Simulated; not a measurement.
# Geometry relaxation of SiC (part 3 of 3)

Continued. System: SiC (slab, 24 atoms in the cell). Method: DFT r2SCAN, scalar-relativistic, plane waves, PAW, no spin polarisation; cutoff 500 eV, 5×5×1 k-mesh, Gaussian smearing of 0.05 eV. The structure derives from an entry of the Crystallography Open Database. The input holds or restrains some coordinates. It belongs to a series of runs on one base structure; here: upper atoms moved at random (sigma 0.25 Å), then relaxed.

Geometry of the input (Å; fractional positions):
```
6.1607  0.0000  0.0000
-3.0804  5.3353  0.0000
0.0000  0.0000  20.6590
C  0.5000  0.0000  0.3630
C  0.5000  0.5000  0.3630
C  0.0000  0.0000  0.3630
C  0.0000  0.5000  0.3630
Si 0.1667  0.8333  0.3935
Si 0.1667  0.3333  0.3935
Si 0.6667  0.8333  0.3935
Si 0.6667  0.3333  0.3935
C  0.6618  0.8259  0.4863
C  0.6626  0.3328  0.4898
C  0.1658  0.8291  0.4925
C  0.1734  0.3288  0.4911
Si 0.3264  0.6653  0.5141
Si 0.3297  0.1653  0.5162
Si 0.8333  0.6734  0.5128
Si 0.8377  0.1695  0.5175
C  0.8474  0.7332  0.5791
C  0.8485  0.2298  0.6082
C  0.3647  0.6890  0.5908
C  0.3309  0.1636  0.6155
Si 0.4874  0.5279  0.6404
Si 0.4485  -0.0836  0.6321
Si 0.0723  0.4721  0.6327
Si -0.0523  -0.0049  0.6440
```

Trajectory as extended XYZ, continued:
```
24
Lattice="6.1607 0.0000 0.0000 -3.0804 5.3353 0.0000 0.0000 0.0000 20.6590" Properties=species:S:1:pos:R:3:forces:R:3 step=3 energy=-10675.70032
C     3.0804    0.0000    7.5000    0.0190  -0.0376   2.8756
C     1.5402    2.6677    7.5000   -0.1148   0.0266   2.9287
C     0.0000    0.0000    7.5000   -0.0541   0.1172   2.9207
C    -1.5402    2.6677    7.5000    0.1388  -0.0718   2.8499
Si   -1.5402    4.4461    8.1288   -0.0157  -0.0730  -3.1683
Si    0.0000    1.7784    8.1288   -0.0039  -0.1036  -2.8057
Si    1.5402    4.4461    8.1288    0.1120  -0.0512  -3.7067
Si    3.0804    1.7784    8.1288   -0.0138  -0.0617  -2.8090
C     1.5427    4.4551   10.0209   -0.0457   0.0434  -0.0237
C     3.0526    1.7542   10.0760    0.0502   0.0936   0.3582
C    -1.5542    4.4428   10.0589   -0.3105   0.1355  -0.2266
C     0.0110    1.7419   10.0885   -0.2834   0.1586  -0.1375
Si   -0.0137    3.5481   10.5305    0.4107   0.1459  -1.0645
Si    1.5248    0.8763   10.7230    0.1707  -0.1365  -0.0729
Si    3.0663    3.5305   10.6489    0.3480   0.1226  -3.0943
Si    4.6053    0.8956   10.6662    0.0040  -0.1787  -0.3067
C     2.9410    3.7851   12.3317    0.4453  -1.8987   5.2650
C     4.5598    1.0176   12.5814   -0.3686  -2.3898   0.3589
C     0.0410    3.6801   12.2983   -0.3513  -2.3992   1.5636
C     1.5103    0.9313   12.7750   -0.4637  -0.0684   0.4130
Si    1.4865    2.8464   13.2285    0.8815  -0.1506  -1.0819
Si    3.0326   -0.1251   13.1453    0.7311   3.4649  -0.0363
Si   -1.2178    2.6280   13.2057   -1.9725   2.4022   0.3201
Si   -0.1402   -0.0311   13.2876    0.6866   0.9091  -1.3241
24
Lattice="6.1607 0.0000 0.0000 -3.0804 5.3353 0.0000 0.0000 0.0000 20.6590" Properties=species:S:1:pos:R:3:forces:R:3 step=4 energy=-10677.65811
C     3.0804    0.0000    7.5000    0.0204  -0.0062   2.8639
C     1.5402    2.6677    7.5000   -0.0851   0.0029   2.9212
C     0.0000    0.0000    7.5000   -0.0011   0.0942   2.9112
C    -1.5402    2.6677    7.5000    0.0788  -0.0430   2.8727
Si   -1.5402    4.4461    8.1288   -0.0136  -0.0008  -3.4014
Si    0.0000    1.7784    8.1288    0.0182  -0.0546  -2.9730
Si    1.5402    4.4461    8.1288    0.0434  -0.0105  -3.7190
Si    3.0804    1.7784    8.1288   -0.0435  -0.0380  -2.9427
C     1.5458    4.4617   10.0222    0.1715  -0.2578   0.4352
C     3.0577    1.7609   10.0821   -0.0477  -0.0036   0.4559
C    -1.5574    4.4508   10.0402   -0.1104   0.0045   0.5320
C    -0.0006    1.7492   10.0790   -0.0215   0.0174   0.1886
Si   -0.0011    3.5513   10.5289   -0.0038   0.1907  -0.0875
Si    1.5274    0.8774   10.7239   -0.0284   0.0537  -0.4570
Si    3.0773    3.5344   10.6531   -0.0631   0.5112  -1.1484
Si    4.6037    0.8891   10.6600    0.0730   0.0656  -0.3472
C     3.0042    3.6712   12.4815    1.7127  -1.4283   1.7825
C     4.5689    0.9581   12.5975    0.4699  -0.3051   0.6160
C     0.0025    3.6362   12.3653    0.1512  -0.5105   1.5308
C     1.4991    0.9386   12.7800   -0.1395   0.1661  -0.0160
Si    1.5251    2.8312   13.1908   -0.6563  -0.5739  -0.3988
Si    3.0693   -0.0104   13.1128    0.0478   0.3106  -0.4750
Si   -1.3917    2.7148   13.2119   -1.7675   0.8699  -0.4738
Si   -0.0872   -0.0136   13.2267    0.1943   0.9454  -0.6702
24
Lattice="6.1607 0.0000 0.0000 -3.0804 5.3353 0.0000 0.0000 0.0000 20.6590" Properties=species:S:1:pos:R:3:forces:R:3 step=5 energy=-10678.52742
C     3.0804    0.0000    7.5000    0.0140   0.0416   2.9438
C     1.5402    2.6677    7.5000   -0.0046  -0.0516   2.9839
C     0.0000    0.0000    7.5000   -0.0030   0.0590   2.9482
C    -1.5402    2.6677    7.5000    0.0084  -0.0570   2.9665
Si   -1.5402    4.4461    8.1288   -0.0152   0.0064  -3.1101
Si    0.0000    1.7784    8.1288   -0.0165   0.0002  -2.9933
Si    1.5402    4.4461    8.1288   -0.0084   0.0097  -3.1570
Si    3.0804    1.7784    8.1288   -0.0216   0.0032  -2.9555
C     1.5355    4.4547   10.0857    0.0527  -0.0962   0.1188
C     3.0702    1.7786   10.1066   -0.0378   0.0421   0.0985
C    -1.5502    4.4525   10.0895   -0.0299  -0.0043   0.1423
C    -0.0087    1.7768   10.1044    0.0488   0.0500   0.0568
Si   -0.0065    3.5604   10.6316    0.0047   0.0613  -0.1566
Si    1.5309    0.8946   10.6741   -0.0066  -0.0412  -0.1333
Si    3.0729    3.5549   10.6615   -0.0068   0.1600  -0.3303
Si    4.6102    0.8960   10.6621    0.0173  -0.0505  -0.2015
C     3.0704    3.5754   12.5973    0.3132  -0.1290   0.5339
C     4.6056    0.9174   12.6381    0.1118  -0.0908   0.3188
C    -0.0032    3.5748   12.5556    0.0364   0.0414   0.7216
C     1.5275    0.9198   12.6913   -0.0352  -0.0046  -0.0303
Si    1.5342    2.7246   13.2265   -0.1923  -0.1916  -0.1213
Si    3.0718    0.0033   13.0981    0.0264  -0.0273  -0.2573
Si   -1.5248    2.7031   13.2090   -0.2741   0.0815  -0.1311
Si   -0.0183    0.0025   13.1162    0.0183   0.1876  -0.2559
24
Lattice="6.1607 0.0000 0.0000 -3.0804 5.3353 0.0000 0.0000 0.0000 20.6590" Properties=species:S:1:pos:R:3:forces:R:3 step=6 energy=-10678.57800
C     3.0804    0.0000    7.5000    0.0074   0.1052   2.9962
C     1.5402    2.6677    7.5000    0.0029  -0.1472   3.0798
C     0.0000    0.0000    7.5000   -0.0062   0.1003   2.9963
C    -1.5402    2.6677    7.5000   -0.0029  -0.1561   3.0727
Si   -1.5402    4.4461    8.1288    0.0021  -0.0202  -2.9132
Si    0.0000    1.7784    8.1288   -0.0128   0.0106  -2.8544
Si    1.5402    4.4461    8.1288   -0.0053  -0.0124  -2.8986
Si    3.0804    1.7784    8.1288    0.0076   0.0059  -2.8601
C     1.5391    4.4338   10.1369   -0.0103   0.1199  -0.0072
C     3.0789    1.7875   10.1447    0.0208  -0.0521   0.0578
C    -1.5403    4.4357   10.1345    0.0018   0.0808  -0.0072
C    -0.0009    1.7880   10.1452   -0.0136  -0.0507   0.0635
Si   -0.0014    3.5567   10.7152    0.0126   0.0563   0.1351
Si    1.5393    0.8888   10.6592   -0.0095   0.0113   0.2742
Si    3.0803    3.5566   10.7091   -0.0128   0.0605   0.1890
Si    4.6191    0.8884   10.6603    0.0125   0.0005   0.2139
C     3.0769    3.5589   12.7495   -0.0265   0.0472  -0.2612
C     4.6198    0.9157   12.7580   -0.0355   0.2801  -0.2537
C     0.0004    3.5593   12.7535   -0.0208   0.0390  -0.2657
C     1.5385    0.9166   12.7524    0.0287   0.2595  -0.2341
Si    1.5380    2.6901   13.4234    0.0289   0.0330  -0.1607
Si    3.0785    0.0142   13.0284   -0.0346  -0.3759  -0.1215
Si   -1.5443    2.6946   13.3894    0.0341   0.0182  -0.1374
Si   -0.0007    0.0143   13.0164    0.0314  -0.4133  -0.1048
24
Lattice="6.1607 0.0000 0.0000 -3.0804 5.3353 0.0000 0.0000 0.0000 20.6590" Properties=species:S:1:pos:R:3:forces:R:3 step=7 energy=-10678.59123
C     3.0804    0.0000    7.5000    0.0060   0.0744   2.9396
C     1.5402    2.6677    7.5000   -0.0023  -0.1283   3.0093
C     0.0000    0.0000    7.5000   -0.0059   0.0775   2.9383
C    -1.5402    2.6677    7.5000    0.0028  -0.1358   3.0083
Si   -1.5402    4.4461    8.1288   -0.0053   0.0523  -3.0634
Si    0.0000    1.7784    8.1288    0.0052   0.0410  -2.9355
Si    1.5402    4.4461    8.1288    0.0058   0.0486  -3.0782
Si    3.0804    1.7784    8.1288   -0.0036   0.0469  -2.9272
C     1.5407    4.4676   10.1046    0.0090  -0.0246  -0.0382
C     3.0802    1.8021   10.1198   -0.0130   0.0514  -0.0024
C    -1.5407    4.4673   10.1051   -0.0065  -0.0064  -0.0282
C     0.0011    1.8017   10.1192    0.0100   0.0468  -0.0094
Si    0.0008    3.5794   10.6543   -0.0241  -0.0074  -0.0434
Si    1.5404    0.9153   10.6656    0.0069  -0.0979  -0.2779
Si    3.0794    3.5793   10.6619    0.0352  -0.0120  -0.1326
Si    4.6213    0.9154   10.6560   -0.0141  -0.0801  -0.1729
C     3.0814    3.5569   12.6460    0.0161  -0.0584  -0.1351
C     4.6210    0.9156   12.6747    0.0057  -0.1731  -0.1075
C     0.0018    3.5565   12.6432    0.0171  -0.0521  -0.1280
C     1.5405    0.9177   12.6774   -0.0077  -0.1504  -0.1102
Si    1.5428    2.6954   13.2517   -0.0472  -0.0434   0.5058
Si    3.0790   -0.0071   12.9522    0.0479   0.2644   0.1468
Si   -1.5377    2.6933   13.2337   -0.0090  -0.0345   0.4877
Si    0.0016   -0.0076   12.9609   -0.0291   0.3008   0.1531
24
Lattice="6.1607 0.0000 0.0000 -3.0804 5.3353 0.0000 0.0000 0.0000 20.6590" Properties=species:S:1:pos:R:3:forces:R:3 step=8 energy=-10678.62407
C     3.0804    0.0000    7.5000    0.0037   0.1019   2.9245
C     1.5402    2.6677    7.5000    0.0010  -0.1727   3.0282
C     0.0000    0.0000    7.5000   -0.0037   0.0996   2.9229
C    -1.5402    2.6677    7.5000   -0.0007  -0.1776   3.0262
Si   -1.5402    4.4461    8.1288   -0.0002   0.0271  -3.0590
Si    0.0000    1.7784    8.1288   -0.0002   0.0331  -2.8978
Si    1.5402    4.4461    8.1288    0.0004   0.0269  -3.0561
Si    3.0804    1.7784    8.1288    0.0010   0.0321  -2.8943
C     1.5404    4.4556   10.1064   -0.0026  -0.0041  -0.1319
C     3.0804    1.7982   10.1224   -0.0003   0.0300  -0.1347
C    -1.5403    4.4559   10.1053    0.0037  -0.0006  -0.1204
C     0.0004    1.7986   10.1228   -0.0002   0.0322  -0.1408
Si    0.0000    3.5717   10.6683   -0.0015  -0.0157   0.0783
Si    1.5404    0.9067   10.6489   -0.0004  -0.0077  -0.0535
Si    3.0804    3.5708   10.6694    0.0050  -0.0041   0.0613
Si    4.6208    0.9065   10.6461   -0.0014  -0.0024  -0.0246
C     3.0805    3.5502   12.6638    0.0008  -0.0894  -0.0438
C     4.6209    0.9147   12.6760   -0.0108   0.0944  -0.0500
C     0.0010    3.5493   12.6637    0.0100  -0.0642  -0.0430
C     1.5408    0.9156   12.6731    0.0131   0.1008  -0.0260
Si    1.5413    2.6892   13.3368   -0.0085  -0.0021   0.0864
Si    3.0800   -0.0057   12.8848    0.0084  -0.0179   0.2135
Si   -1.5394    2.6900   13.3223   -0.0075  -0.0040   0.0976
Si    0.0013   -0.0051   12.8752   -0.0092  -0.0165   0.2348
24
Lattice="6.1607 0.0000 0.0000 -3.0804 5.3353 0.0000 0.0000 0.0000 20.6590" Properties=species:S:1:pos:R:3:forces:R:3 step=9 energy=-10678.64092
C     3.0804    0.0000    7.5000    0.0020   0.0956   2.9291
C     1.5402    2.6677    7.5000    0.0008  -0.1700   3.0231
C     0.0000    0.0000    7.5000   -0.0018   0.0942   2.9287
C    -1.5402    2.6677    7.5000   -0.0005  -0.1722   3.0216
Si   -1.5402    4.4461    8.1288   -0.0005   0.0316  -3.0324
Si    0.0000    1.7784    8.1288   -0.0020   0.0454  -2.9058
Si    1.5402    4.4461    8.1288   -0.0010   0.0324  -3.0302
Si    3.0804    1.7784    8.1288    0.0001   0.0453  -2.9046
C     1.5396    4.4595   10.1049    0.0038   0.0052  -0.0030
C     3.0799    1.8030   10.1202    0.0012  -0.0003   0.0019
C    -1.5404    4.4597   10.1044   -0.0029   0.0039  -0.0002
C    -0.0004    1.8029   10.1202   -0.0001   0.0015   0.0016
Si   -0.0005    3.5758   10.6775    0.0000  -0.0119   0.0014
Si    1.5398    0.9097   10.6523    0.0000   0.0026  -0.0254
Si    3.0800    3.5758   10.6774    0.0005  -0.0094  -0.0018
Si    4.6201    0.9096   10.6517   -0.0001   0.0033  -0.0255
C     3.0796    3.5551   12.6662   -0.0020   0.0212   0.0033
C     4.6201    0.9217   12.6822   -0.0008  -0.0044  -0.0221
C    -0.0002    3.5556   12.6662    0.0031   0.0214   0.0066
C     1.5397    0.9221   12.6814    0.0002  -0.0024  -0.0170
Si    1.5398    2.6961   13.3445   -0.0036  -0.0024   0.0062
Si    3.0796    0.0012   12.9449    0.0002  -0.0195   0.0120
Si   -1.5407    2.6965   13.3370    0.0034  -0.0031   0.0129
Si   -0.0001    0.0007   12.9413    0.0004  -0.0101   0.0177
24
Lattice="6.1607 0.0000 0.0000 -3.0804 5.3353 0.0000 0.0000 0.0000 20.6590" Properties=species:S:1:pos:R:3:forces:R:3 step=10 energy=-10678.64115
C     3.0804    0.0000    7.5000   -0.0001   0.0960   2.9284
C     1.5402    2.6677    7.5000   -0.0005  -0.1708   3.0207
C     0.0000    0.0000    7.5000   -0.0005   0.0958   2.9286
C    -1.5402    2.6677    7.5000   -0.0001  -0.1711   3.0205
Si   -1.5402    4.4461    8.1288    0.0019   0.0286  -3.0358
Si    0.0000    1.7784    8.1288    0.0023   0.0446  -2.9166
Si    1.5402    4.4461    8.1288    0.0019   0.0288  -3.0355
Si    3.0804    1.7784    8.1288    0.0026   0.0445  -2.9169
C     1.5412    4.4586   10.1042   -0.0014  -0.0025   0.0021
C     3.0814    1.8023   10.1192   -0.0004   0.0030   0.0016
C    -1.5391    4.4587   10.1042   -0.0005  -0.0029   0.0023
C     0.0011    1.8023   10.1192   -0.0010   0.0029   0.0020
Si    0.0011    3.5747   10.6780    0.0002   0.0001  -0.0025
Si    1.5413    0.9087   10.6492    0.0005   0.0016  -0.0001
Si    3.0814    3.5748   10.6779    0.0005  -0.0012  -0.0022
Si    4.6217    0.9087   10.6492   -0.0009   0.0017  -0.0005
C     3.0818    3.5552   12.6669   -0.0002   0.0001   0.0009
C     4.6222    0.9204   12.6777    0.0001   0.0007   0.0006
C     0.0016    3.5549   12.6674    0.0007   0.0006  -0.0008
C     1.5419    0.9204   12.6775    0.0012   0.0015   0.0014
Si    1.5419    2.6938   13.3405   -0.0016   0.0031  -0.0002
Si    3.0820    0.0002   12.9457   -0.0016  -0.0036   0.0014
Si   -1.5388    2.6939   13.3395    0.0005   0.0018   0.0006
Si    0.0018    0.0003   12.9464   -0.0038  -0.0034   0.0003
```

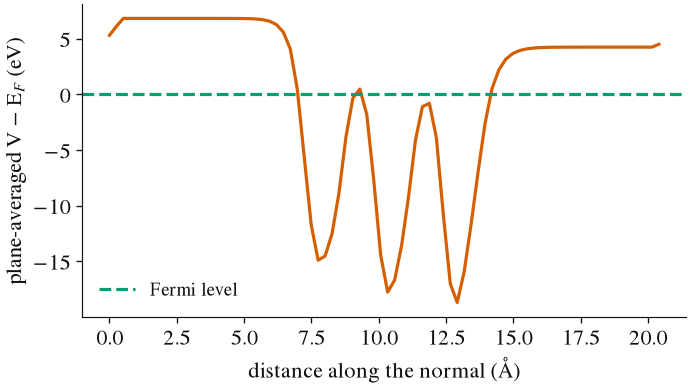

Figure 1. Plane average of the electrostatic potential energy of an electron across the cell, from the Fermi level. The vacuum level lies 4.25 eV above the Fermi level on the upper side and 6.83 eV on the lower.

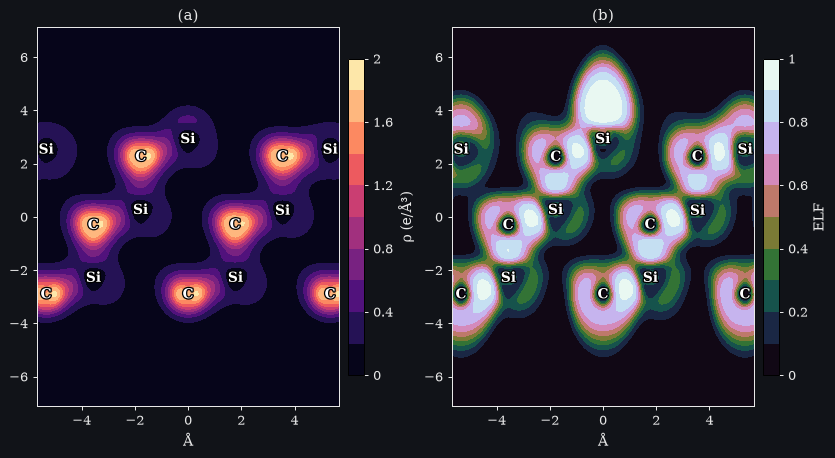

Figure 2. (a) valence pseudo-density; (b) electron localisation function on the (110) plane of the calculation cell, a cut from vacuum to vacuum. Si–C (1.81 Å): ρ at the midpoint is about 0.99 e/Å³; the ELF peaks at about 0.90 between the atoms, which marks localised, shared-pair bonding. Si–C (1.89 Å): the density is about 0.9 e/Å³ at the midpoint; the ELF peaks at about 0.95 between the atoms, as expected for localised, shared-pair bonding. Si–C (1.98 Å): the density is about 0.73 e/Å³ at the midpoint; the ELF peaks at about 0.90 between the atoms (localised, shared-pair bonding). Si–C (2.03 Å): the density is about 0.65 e/Å³ at the midpoint; the ELF peaks at about 0.85 between the atoms (localised, shared-pair bonding). The density dies away to nearly zero in the vacuum. The plotted fields are those of the smooth pseudo-waves, so they aren't physical inside the PAW spheres.

Results in brief:

| quantity | value |
| --- | --- |
| outcome | converged under the restraints of the input |
| electrons treated | 96 |
| free energy | −10678.6412 eV |
| work function, top face | 4.25 eV |
| work function, bottom face | 6.83 eV |
| Fermi energy | 0.320 eV |
| gap on the k-point mesh | none (metallic) |
| final volume | 679.05 Å³ |
| work function (upper face) | 4.25 eV |
| largest force (length of the vector) at the end, held atoms and coordinates included | 3.036 eV/Å |
| wall time | 9 min (CPU time 36 min) |
| peak memory | 3.1 GiB |

Notes:

Warnings of the run: the exchange-correlation potential is rough where the density is thin.

Hardware used: 4 threads of Arm Neoverse V2. The host was shared with other jobs. The program was a development build.
